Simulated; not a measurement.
# Th: what the electrons do

Space group I4/mmm. The cell comes from a database of computed structures, not from a measurement.

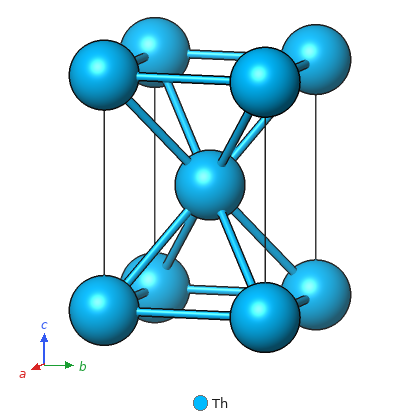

The conventional cell.

Input

```
crystal:
  lattice:
    - [-1.7867060042, 1.7867060042, 2.5173144724]
    - [1.7867060042, -1.7867060042, 2.5173144724]
    - [1.7867060042, 1.7867060042, -2.5173144724]
  atoms:
    - { symbol: Th, position: [0.0, 0.0, 0.0] }
basis:
  ecutwfc: 420
  fft_grid_basis: typed
kpoints:
  mp_grid: { grid: [14, 14, 14] }
hamiltonian:
  xc: pbe
scf:
  occupations: { method: gaussian, width: 0.05 }
output:
  forces: true
  stress: true
  eigenvalues: true
  bader: true
  write_density: true
  volumetric_format: npy
  elf: true
```

Launched as:

```sh
dft run input.yaml --threads 2 --pin off --max-ram 5120MiB --backend cpu --events-out ev --progress --plain --runs-dir out
```

The picture shows the conventional cell (a = 3.57 Å, b = 3.57 Å, c = 5.03 Å, α = 90.00°, β = 90.00°, γ = 90.00°).

Method: DFT PBE, scalar-relativistic, plane waves, PAW.

Core electrons are frozen (PAW), so the maps are meaningful between the atoms, not at the nuclei.

## 1. Bonding charge

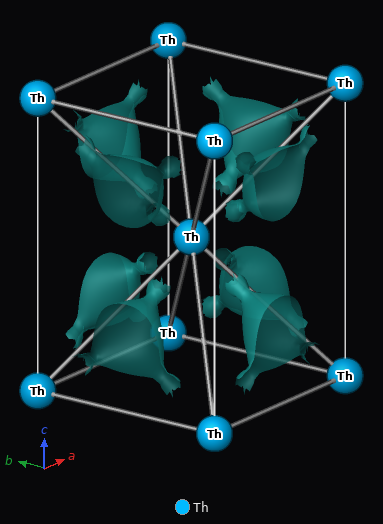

Bonding charge density, ρ(crystal) − Σ ρ(neutral atoms): teal surfaces at +0.02, none at −0.02 e/Å³, in the conventional cell seen at an oblique angle (the regions close to the nuclei are left out). Cores are masked to 1.0 Å (Th).

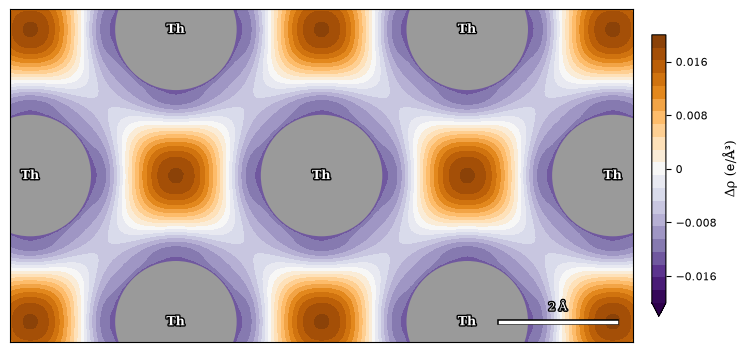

The same field as a map on the (11̄0) plane of the conventional cell, with grey discs over the atomic cores.

Describe the bonding charge.

Th–Th (3.57 Å): Δρ is −0.005 e/Å³ at the midpoint.
Over the whole cell, outside the masked cores, the largest gain, 0.04 e/Å³, lies 2.2 Å from a thorium nucleus (the plane drawn doesn't reach it), and the largest loss lies at the edge of the masked core of Th.
The rearranged charge, half the integral of |Δρ|, is about 0.19 e an atom.

## 2. One group of states

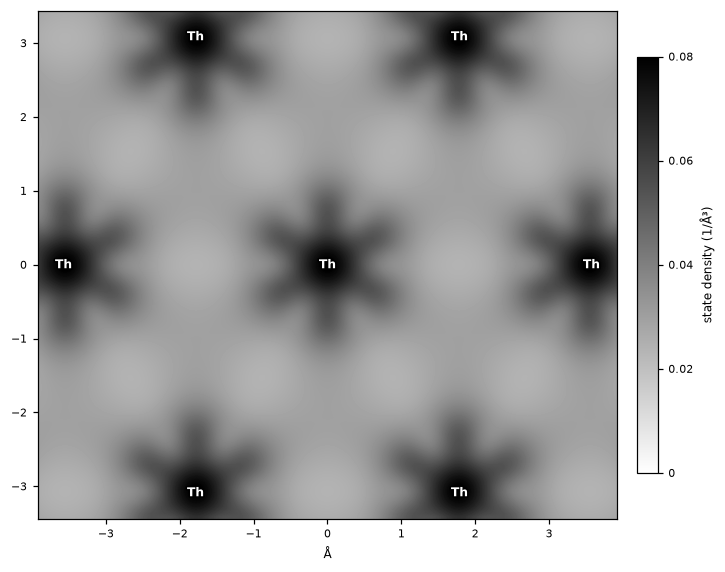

Density of the Kohn–Sham states from −1.2 to 0.0 eV about the Fermi level (the filled states just under the Fermi level), scaled to one electron a cell: a map on the (101̄) plane of the conventional cell.

Which atoms and orbitals make up these states?

Löwdin projections on the PAW files' atomic orbitals give Th 6d (70 %) and Th 5f (20 %) (semilocal functionals place f levels too near the Fermi level).

## 3. Change of volume

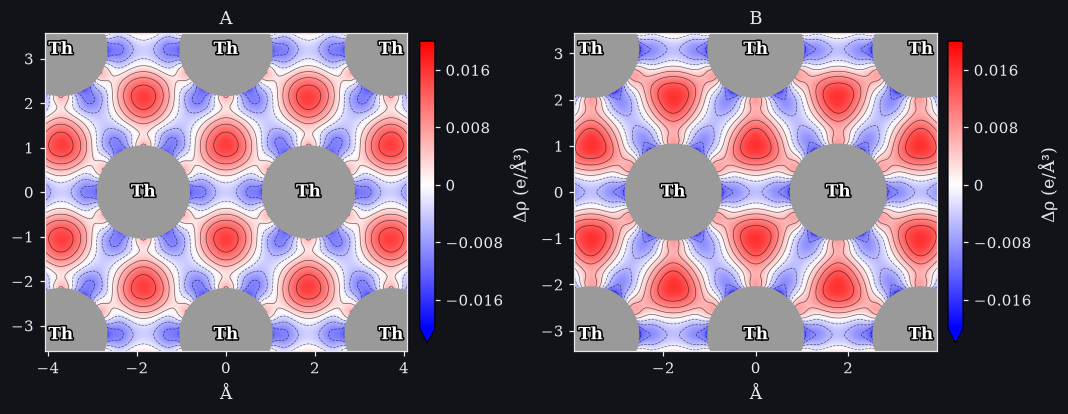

Th: deformation density on the (011̄) plane of the conventional cell at two volumes, with the same fractional coordinates and one colour scale. Grey discs cover the cores.

How do the two volumes compare, and how does the bonding charge respond?

A is the larger cell: A has 112 % of the volume of B.
- From B to A, Th–Th goes from 3.57 to 3.70 Å, and Δρ at its midpoint from −0.005 to about zero e/Å³.
- The pressure is −0.2 GPa in B and −5.5 GPa in A.
- The rearranged charge is 0.19 e an atom in B and 0.19 e in A.

## 4. Putting it together

The two pressures give a mean stiffness −ΔP/Δln V of about 47 GPa over this range, with the atoms held at their fractional positions.

Run times: 5.8 s (base cell), 1.9 s (state densities) and 4 s (scaled cell), on 2 threads of Intel(R) Xeon(R) 6975P-C (Granite Rapids), on a shared host.
